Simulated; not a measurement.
## Electronic structure of Ga$_{2}$AsP in real space

Input file:

```
crystal:
  lattice:
    - [3.965235349, 0.0, 0.0]
    - [-1.9826176745, 3.4339945442, 0.0]
    - [0.0, 0.0, 13.0692074749]
  atoms:
    - { symbol: Ga, position: [0.3333333333, 0.6666666667, 0.4999544267] }
    - { symbol: Ga, position: [0.6666666667, 0.3333333333, 0.2499544267] }
    - { symbol: As, position: [0.3333333333, 0.6666666667, 0.1870455733] }
    - { symbol: As, position: [0.6666666667, 0.3333333333, 0.4370455733] }
    - { symbol: Ga, position: [0.3333333333, 0.6666666667, 0.9999544267] }
    - { symbol: Ga, position: [0.6666666667, 0.3333333333, 0.7499544267] }
    - { symbol: P, position: [0.3333333333, 0.6666666667, 0.6870455733] }
    - { symbol: P, position: [0.6666666667, 0.3333333333, 0.9370455733] }
basis:
  ecutwfc: 420
kpoints:
  mp_grid: { grid: [12, 12, 4] }
hamiltonian:
  xc: pbe
scf:
  occupations: { method: gaussian, width: 0.1 }
output:
  forces: true
  stress: true
  eigenvalues: true
  populations: true
  write_density: true
  write_potential: true
  elf: true
  volumetric_format: npy
relax:
  adjacent_minimum: "off"
  f_tol: 0.01
  max_steps: 45
  cell: { stress_tol: 0.05 }
```

Run with:

```sh
dft run input.yaml --threads 2 --pin off --max-ram 5120MiB --backend cpu --events-out ev --progress --plain --runs-dir out
```

Below, planes, directions and counts refer to the conventional cell (a = 3.96 Å, b = 3.96 Å, c = 13.08 Å, α = 90.00°, β = 90.00°, γ = 120.00°).

The fields are those of the run's last geometry, not of the input's.

Space group P3m1; a cell that goes back to a database of computed crystals (as listed there, or changed since), not necessarily the ambient phase.

These are results of an electronic-structure code, DFT PBE, scalar-relativistic, plane waves, PAW, not measurements.

In a PAW calculation such maps are meaningful between the atoms, not at the nuclei.

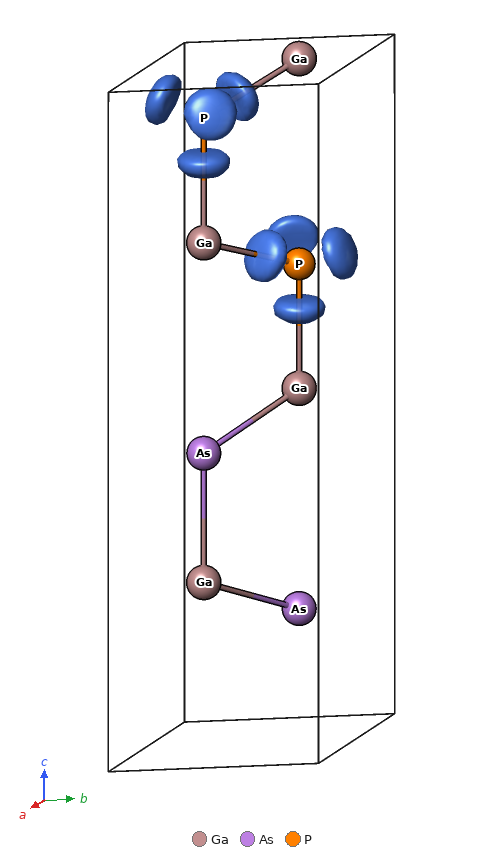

Figure 1. Isosurface of the ELF at 0.85 (blue), seen slightly off an axis. Only the valence region is drawn (cores and ρ < 0.01 e/Å³ removed). Sticks mark near contacts.

> Identify the bonds, lone pairs and shells in this picture.

The ELF exceeds this value in eight lobes of the valence shell of P pointing towards Ga (polar bonds), counted in one cell of 8 atoms. Regions shared between cells count once. Along the contacts the grid gives the following. Ga–P (2.40 Å): the ELF peaks at about 0.90 in the valence shell of P, 0.7 Å from its nucleus, and is about 0.75 at the midpoint. Ga–As (2.45 Å): the ELF peaks at about 0.80 between the atoms; a covalent bond.

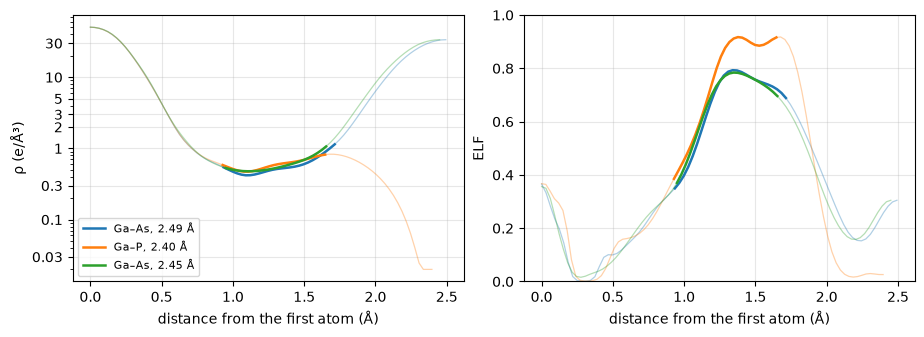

Figure 2. Valence electron density and electron localisation function along straight lines between neighbouring atoms. Thin, pale parts lie inside the atomic spheres.

> What can be read from the curves?

Ga–As (2.49 Å): ρ is about 0.48 e/Å³ halfway, with its minimum of 0.42 e/Å³ about 1.1 Å from Ga; the ELF peaks at about 0.80 between the atoms: localised, covalent bonding.
Ga–P (2.40 Å): ρ at the midpoint is about 0.52 e/Å³; the ELF peaks at about 0.90 in the valence shell of P, 0.7 Å from its nucleus, and is about 0.75 at the midpoint.
Ga–As (2.45 Å): ρ at the midpoint is about 0.5 e/Å³; the ELF peaks at about 0.80 between the atoms; a covalent bond.

> Does the calculation make it a metal, or give it a gap?

It is gapped, with a Kohn–Sham gap of 0.71 eV at the computed k-points, an upper bound to the gap of this method.

Cost: the PBE cell relaxation behind this (8 atoms in its input) took 3 min on 2 threads of Arm Neoverse V2, with a peak memory of 0.8 GiB. The host was shared, so the time is rough. The program was a development build.
